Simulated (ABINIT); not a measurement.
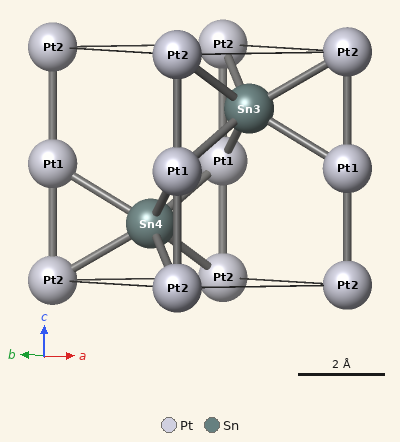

Fig. 1: The starting structure (ball-and-stick view of the cell of the calculation, seen at an oblique angle; atoms are numbered from 1 in the order of the input). An atom can appear more than once, as a periodic image.

**Run report: SnPt, geometry relaxation (part 1 of 3)**

SnPt (P6₃/mmc, 4 atoms in the cell), computed with Kohn-Sham DFT of a periodic cell, PBE with D3(BJ), JTH PAW PBE v2.0, no spin polarisation (ABINIT 10.8.3).

The structure derives from an entry of the Crystallography Open Database.

Output:
```
.Version 10.8.3 of ABINIT
 Symmetries : space group P6_3/m m c (#194); Bravais hP (primitive hexag.)
================================================================================
 Values of the parameters that define the memory need of the present run
     intxc =       0    ionmov =       2      iscf =      17    lmnmax =      18
     lnmax =       6     mgfft =      48  mpssoang =       3    mqgrid =    3316
     natom =       4  nloc_mem =       2    nspden =       1   nspinor =       1
    nsppol =       1      nsym =      24    n1xccc =       1    ntypat =       2
    occopt =       3   xclevel =       2
       mpw =        3336          nfft =       62208          nkpt =          10
 PAW method is used; the additional fine FFT grid is defined by:
   mgfftf=        72    nfftf =    180000
================================================================================
================================================================================

--------------------------------------------------------------------------------
------------- Echo of variables that govern the present computation ------------
--------------------------------------------------------------------------------
 -outvars: echo values of preprocessed input variables --------
            acell      7.7505227328E+00  7.7505227328E+00  1.0281054988E+01 Bohr
              amu      1.95080000E+02  1.18710000E+02
          chkprim           0
      chksymtnons           0
          dilatmx      1.08000000E+00
             ecut      2.20000000E+01 Hartree
           ecutsm      5.00000000E-01 Hartree
           enunit           2
           ionmov           2
              ixc          11
         kptrlatt        5    0    0      0    5    0      0    0    3
          kptrlen      3.08431650E+01
            natom           4
            nband          29
            ngfft          36      36      48
          ngfftdg          50      50      72
             nkpt          10
            nstep         100
             nsym          24
            ntime          60
           ntypat           2
           occopt           3
          optcell           2
        pawecutdg      4.40000000E+01 Hartree
          pawovlp     -1.0000000000E+00
         pawxcdev           0
           prtden           0
        prtebands           0
           prteig           0
            prtwf           0
            rprim      1.0000000000E+00  0.0000000000E+00  0.0000000000E+00
                      -5.0000000000E-01  8.6602540380E-01  0.0000000000E+00
                       0.0000000000E+00  0.0000000000E+00  1.0000000000E+00
          spgroup         194
           tolmxf      5.00000000E-04
           tolsym      1.00000000E-06
           tolvrs      1.00000000E-09
           tsmear      1.83747000E-03 Hartree
            typat      1  1  2  2
           useylm           1
           vdw_xc           7
           xangst      0.0000000000E+00  0.0000000000E+00  2.7202500000E+00
                       0.0000000000E+00  0.0000000000E+00  0.0000000000E+00
                       2.0507000000E+00  1.1839721970E+00  4.0803750000E+00
                       3.2310712392E-16  2.3679443941E+00  1.3601250000E+00
            xcart      0.0000000000E+00  0.0000000000E+00  5.1405274940E+00
                       0.0000000000E+00  0.0000000000E+00  0.0000000000E+00
                       3.8752613664E+00  2.2373831931E+00  7.7107912410E+00
                       6.1058397354E-16  4.4747663862E+00  2.5702637470E+00
             xred      0.0000000000E+00  0.0000000000E+00  5.0000000000E-01
                       0.0000000000E+00  0.0000000000E+00  0.0000000000E+00
                       6.6666666667E-01  3.3333333333E-01  7.5000000000E-01
                       3.3333333333E-01  6.6666666667E-01  2.5000000000E-01
            znucl       78.00000   50.00000

================================================================================

 chkinp: Checking input parameters for consistency.

================================================================================
== DATASET  1 ==================================================================

--- !DatasetInfo
iteration_state: {dtset: 1, }
dimensions: {natom: 4, nkpt: 10, mband: 29, nsppol: 1, nspinor: 1, nspden: 1, mpw: 3336, }
cutoff_energies: {ecut:  22.0, pawecutdg:  44.0, }
electrons: {nelect:   4.80000000E+01, charge:   0.00000000E+00, occopt:   3.00000000E+00, tsmear:   1.83747000E-03, }
meta: {optdriver: 0, ionmov: 2, optcell: 2, iscf: 17, paral_kgb: 0, }
...

 Exchange-correlation functional for the present dataset will be:
  GGA: Perdew-Burke-Ernzerhof functional - ixc=11
  J.P.Perdew, K.Burke, M.Ernzerhof, PRL 77, 3865 (1996)

 Real(R)+Recip(G) space primitive vectors, cartesian coordinates (Bohr,Bohr^-1):
 R(1)=  7.7505227  0.0000000  0.0000000  G(1)=  0.1290236  0.0744918  0.0000000
 R(2)= -3.8752614  6.7121496  0.0000000  G(2)=  0.0000000  0.1489836  0.0000000
 R(3)=  0.0000000  0.0000000 10.2810550  G(3)=  0.0000000  0.0000000  0.0972663
 Unit cell volume ucvol=  5.3484791E+02 bohr^3
 Angles (23,13,12)=  9.00000000E+01  9.00000000E+01  1.20000000E+02 degrees

 Coarse grid specifications (used for wave-functions):

 getcut: wavevector=  0.0000  0.0000  0.0000  ngfft=  36  36  48
         ecut(hartree)=     25.661   => boxcut(ratio)=   2.03691

 Fine grid specifications (used for densities):

 getcut: wavevector=  0.0000  0.0000  0.0000  ngfft=  50  50  72
         ecut(hartree)=     51.322   => boxcut(ratio)=   2.00097

--- Pseudopotential description ------------------------------------------------
- pspini: atom type   1  psp file is ./Pt.GGA_PBE-JTH.xml
 Pseudopotential format is: paw10
 basis_size (lnmax)=  6 (lmn_size= 18), orbitals=   0   0   1   1   2   2
 Spheres core radius: rc_sph= 2.51621648
 Shapefunction is SIN type: shapef(r)=[sin(pi*r/rshp)/(pi*r/rshp)]**2
 Radius for shape functions =  2.25451594
 Compensation charge density is not taken into account in XC energy/potential

- pspini: atom type   2  psp file is ./Sn.GGA_PBE-JTH.xml
 Pseudopotential format is: paw10
 basis_size (lnmax)=  6 (lmn_size= 18), orbitals=   0   0   1   1   2   2
 Spheres core radius: rc_sph= 2.51086398
 Shapefunction is BESSEL type: shapef(r,l)=aa(1,l)*jl(q(1,l)*r)+aa(2,l)*jl(q(2,l)*r)
 Radius for shape functions =  1.40702157
 Compensation charge density is not taken into account in XC energy/potential

   5.53094400E+03                                ecore*ucvol(ha*bohr**3)
--------------------------------------------------------------------------------

================================================================================

=== [ionmov= 2] Broyden-Fletcher-Goldfarb-Shanno method (forces)
================================================================================

--- Iteration: ( 1/60) Internal Cycle: (1/1)
--------------------------------------------------------------------------------

---SELF-CONSISTENT-FIELD CONVERGENCE--------------------------------------------

--- !BeginCycle
iteration_state: {dtset: 1, itime: 1, icycle: 1, }
solver: {iscf: 17, nstep: 100, nline: 4, wfoptalg: 10, }
tolerances: {tolvrs: 1.00E-09, }
...

     iter   Etot(hartree)      deltaE(h)  residm     nres2
 ETOT  1  -193.25411013861    -1.933E+02 2.354E-01 3.083E+01
 ETOT  2  -193.72700464328    -4.729E-01 4.219E-02 1.933E+01
 ETOT  3  -193.62951720526     9.749E-02 1.255E-02 2.463E+00
 ETOT  4  -193.63570803737    -6.191E-03 1.001E-02 6.311E-01
 ETOT  5  -193.63624367715    -5.356E-04 2.898E-03 1.611E-01
 ETOT  6  -193.63615150487     9.217E-05 1.763E-03 2.185E-02
 ETOT  7  -193.63629839489    -1.469E-04 1.069E-03 6.984E-03
 ETOT  8  -193.63631503637    -1.664E-05 7.287E-04 3.410E-04
 ETOT  9  -193.63632990026    -1.486E-05 5.396E-04 9.944E-04
 ETOT 10  -193.63632929416     6.061E-07 5.474E-04 5.533E-04
 ETOT 11  -193.63632940313    -1.090E-07 4.173E-04 4.126E-04
 ETOT 12  -193.63632883211     5.710E-07 4.264E-04 2.185E-04
 ETOT 13  -193.63632829076     5.414E-07 3.135E-04 2.492E-05
 ETOT 14  -193.63632844440    -1.536E-07 3.222E-04 1.957E-05
 ETOT 15  -193.63632844742    -3.019E-09 2.294E-04 5.425E-06
 ETOT 16  -193.63632844507     2.342E-09 2.380E-04 3.789E-06
 ETOT 17  -193.63632844723    -2.155E-09 1.656E-04 1.047E-06
 ETOT 18  -193.63632844542     1.809E-09 1.725E-04 4.610E-07
 ETOT 19  -193.63632844546    -3.695E-11 1.182E-04 3.812E-07
 ETOT 20  -193.63632844517     2.918E-10 1.233E-04 2.271E-07
 ETOT 21  -193.63632844479     3.738E-10 8.353E-05 9.255E-09
 ETOT 22  -193.63632844487    -8.149E-11 8.714E-05 1.490E-09
 ETOT 23  -193.63632844487     2.274E-13 5.863E-05 1.782E-10

 At SCF step   23       nres2   =  1.78E-10 < tolvrs=  1.00E-09 =>converged.

 Cartesian components of stress tensor (hartree/bohr^3)
  sigma(1 1)= -1.00963648E-04  sigma(3 2)=  0.00000000E+00
  sigma(2 2)= -1.00963649E-04  sigma(3 1)=  0.00000000E+00
  sigma(3 3)= -1.11304723E-04  sigma(2 1)=  0.00000000E+00

--- !ResultsGS
iteration_state: {dtset: 1, itime: 1, icycle: 1, }
comment   : Summary of ground state results
lattice_vectors:
- [  7.7505227,   0.0000000,   0.0000000, ]
- [ -3.8752614,   6.7121496,   0.0000000, ]
- [  0.0000000,   0.0000000,  10.2810550, ]
lattice_lengths: [   7.75052,    7.75052,   10.28105, ]
lattice_angles: [ 90.000,  90.000, 120.000, ] # degrees, (23, 13, 12)
lattice_volume:   5.3484791E+02
convergence: {deltae:  2.274E-13, res2:  1.782E-10, residm:  5.863E-05, diffor: null, }
etotal    :  -1.93636328E+02
entropy   :   0.00000000E+00
fermie    :   3.03400189E-01
cartesian_stress_tensor: # hartree/bohr^3
- [ -1.00963648E-04,   0.00000000E+00,   0.00000000E+00, ]
- [  0.00000000E+00,  -1.00963649E-04,   0.00000000E+00, ]
- [  0.00000000E+00,   0.00000000E+00,  -1.11304723E-04, ]
pressure_GPa:   3.0719E+00
xred      :
- [  0.0000E+00,   0.0000E+00,   5.0000E-01, Pt]
- [  0.0000E+00,   0.0000E+00,   0.0000E+00, Pt]
- [  6.6667E-01,   3.3333E-01,   7.5000E-01, Sn]
- [  3.3333E-01,   6.6667E-01,   2.5000E-01, Sn]
cartesian_forces: # hartree/bohr
- [ -6.94829321E-29,  -4.01159895E-29,  -0.00000000E+00, ]
- [ -6.94829321E-29,  -4.01159895E-29,  -0.00000000E+00, ]
- [ -3.47414660E-28,   1.20347969E-28,  -0.00000000E+00, ]
- [  4.86380525E-28,  -4.01159895E-29,  -0.00000000E+00, ]
force_length_stats: {min:   8.02319791E-29, max:   4.88032076E-28, mean:   2.54041288E-28, }
...

 Integrated electronic density in atomic spheres:
 ------------------------------------------------
 Atom  Sphere_radius  Integrated_density
    1        2.51622          8.74142000
    2        2.51622          8.74142000
    3        2.51086         12.00976736
    4        2.51086         12.00976736

---OUTPUT-----------------------------------------------------------------------

 Cartesian coordinates (xcart) [bohr]
  0.00000000000000E+00  0.00000000000000E+00  5.14052749400064E+00
  0.00000000000000E+00  0.00000000000000E+00  0.00000000000000E+00
  3.87526136639909E+00  2.23738319311087E+00  7.71079124100097E+00
  6.10583973544619E-16  4.47476638622175E+00  2.57026374700032E+00
 Reduced coordinates (xred)
  0.00000000000000E+00  0.00000000000000E+00  5.00000000000000E-01
  0.00000000000000E+00  0.00000000000000E+00  0.00000000000000E+00
  6.66666666666666E-01  3.33333333333333E-01  7.50000000000000E-01
  3.33333333333333E-01  6.66666666666666E-01  2.50000000000000E-01
 Cartesian forces (fcart) [Ha/bohr]; max,rms= 4.86381E-28 1.79404E-28 (free atoms)
 -6.94829320804342E-29 -4.01159895400024E-29 -0.00000000000000E+00
 -6.94829320804342E-29 -4.01159895400024E-29 -0.00000000000000E+00
 -3.47414660402171E-28  1.20347968620007E-28 -0.00000000000000E+00
  4.86380524563040E-28 -4.01159895400024E-29 -0.00000000000000E+00
 Gradient of E wrt nuclear positions in reduced coordinates (gred)
  5.38529044630877E-28 -3.75947162810715E-44  0.00000000000000E+00
  5.38529044630877E-28 -3.75947162810715E-44  0.00000000000000E+00
  2.69264522315439E-27 -2.15411617852351E-27 -0.00000000000000E+00
 -3.76970331241614E-27  2.15411617852351E-27 -0.00000000000000E+00
 Scale of Primitive Cell (acell) [bohr]
  7.75052273279818E+00  7.75052273279818E+00  1.02810549880013E+01
 Real space primitive translations (rprimd) [bohr]
  7.75052273279818E+00  0.00000000000000E+00  0.00000000000000E+00
 -3.87526136639909E+00  6.71214957933262E+00  0.00000000000000E+00
  0.00000000000000E+00  0.00000000000000E+00  1.02810549880013E+01
 Unitary Cell Volume (ucvol) [Bohr^3]=  5.34847909308179E+02
 Angles (23,13,12)= [degrees]
  9.00000000000000E+01  9.00000000000000E+01  1.19999999999554E+02
 Lengths [Bohr]
  7.75052273279818E+00  7.75052273290263E+00  1.02810549880013E+01
 Stress tensor in cartesian coordinates (strten) [Ha/bohr^3]
 -1.00963648449991E-04  0.00000000000000E+00  0.00000000000000E+00
  0.00000000000000E+00 -1.00963649141209E-04  0.00000000000000E+00
  0.00000000000000E+00  0.00000000000000E+00 -1.11304723180959E-04
 Total energy (etotal) [Ha]= -1.93636328444872E+02

--- Iteration: ( 2/60) Internal Cycle: (1/1)
--------------------------------------------------------------------------------

---SELF-CONSISTENT-FIELD CONVERGENCE--------------------------------------------

--- !BeginCycle
iteration_state: {dtset: 1, itime: 2, icycle: 1, }
solver: {iscf: 17, nstep: 100, nline: 4, wfoptalg: 10, }
tolerances: {tolvrs: 1.00E-09, }
...

     iter   Etot(hartree)      deltaE(h)  residm     nres2
 ETOT  1  -193.64016593193    -1.936E+02 8.068E-05 1.354E+00
 ETOT  2  -193.63663275770     3.533E-03 3.661E-05 7.302E-02
 ETOT  3  -193.63670406631    -7.131E-05 2.366E-05 2.599E-02
 ETOT  4  -193.63673767094    -3.360E-05 2.031E-05 2.679E-03
 ETOT  5  -193.63673174801     5.923E-06 1.669E-05 8.782E-05
 ETOT  6  -193.63673425121    -2.503E-06 1.357E-05 1.385E-04
 ETOT  7  -193.63673429363    -4.242E-08 1.585E-05 9.357E-05
 ETOT  8  -193.63673423542     5.821E-08 1.258E-05 2.479E-05
 ETOT  9  -193.63673415072     8.470E-08 1.546E-05 1.959E-06
 ETOT 10  -193.63673416608    -1.536E-08 1.243E-05 6.595E-07
 ETOT 11  -193.63673416835    -2.273E-09 1.514E-05 3.329E-07
 ETOT 12  -193.63673416812     2.290E-10 1.214E-05 7.156E-08
 ETOT 13  -193.63673416802     1.016E-10 1.522E-05 1.282E-08
 ETOT 14  -193.63673416806    -3.709E-11 1.199E-05 4.206E-10

 At SCF step   14       nres2   =  4.21E-10 < tolvrs=  1.00E-09 =>converged.

 Cartesian components of stress tensor (hartree/bohr^3)
  sigma(1 1)= -5.66468724E-05  sigma(3 2)=  0.00000000E+00
  sigma(2 2)= -5.66468731E-05  sigma(3 1)=  0.00000000E+00
  sigma(3 3)= -5.63931121E-05  sigma(2 1)=  0.00000000E+00
```

Run time: the PBE+D3(BJ) cell relaxation behind this (4 atoms in its input) took 2 min of wall time on one thread of AMD EPYC 9R45 (Zen 5). Launch command: `abinit run.abi > log 2>&1`. The host was shared with other jobs.
